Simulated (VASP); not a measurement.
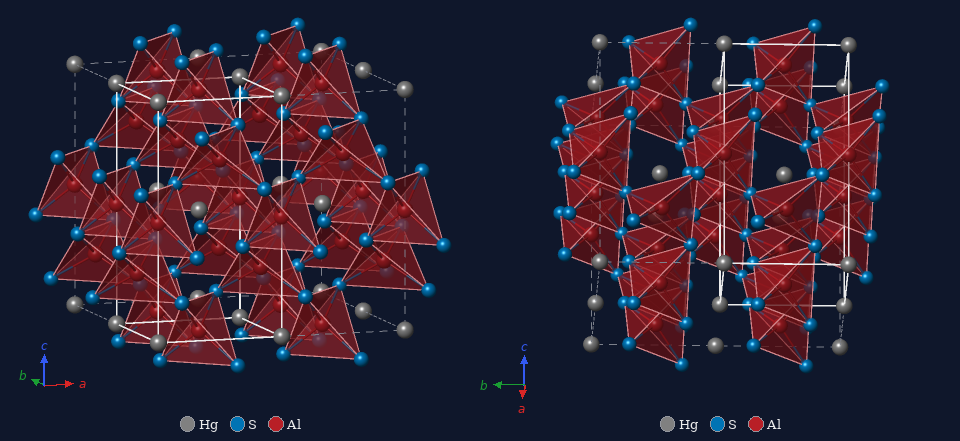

Polyhedra are drawn about Al (bonds: Al–S below 2.6 Å); other atoms are plain spheres. Two views of the same piece.

The compound is Al₂HgS₄ (space group I-4, No. 82), taken as an entry of the Crystallography Open Database, as set up for an electronic-structure calculation.

Q: What figure surrounds each Al atom, and what does it share with the other drawn polyhedra?

A: Al(2b): AlS4 tetrahedron, sharing corners with four neighbours; Al(2c): AlS4 tetrahedron, sharing corners with four neighbours.

Q: What is the connectivity of the polyhedra: isolated, groups, chains, layers or framework?

A: They form a three-dimensional framework of corner-sharing tetrahedra.

Time and hardware: the PBE single point behind this (7 atoms in its input) took 5.7 min of wall time on one MPI rank of Intel Xeon Platinum 8259CL (Skylake/Cascade Lake). The host was shared with other jobs, which can slow a run.
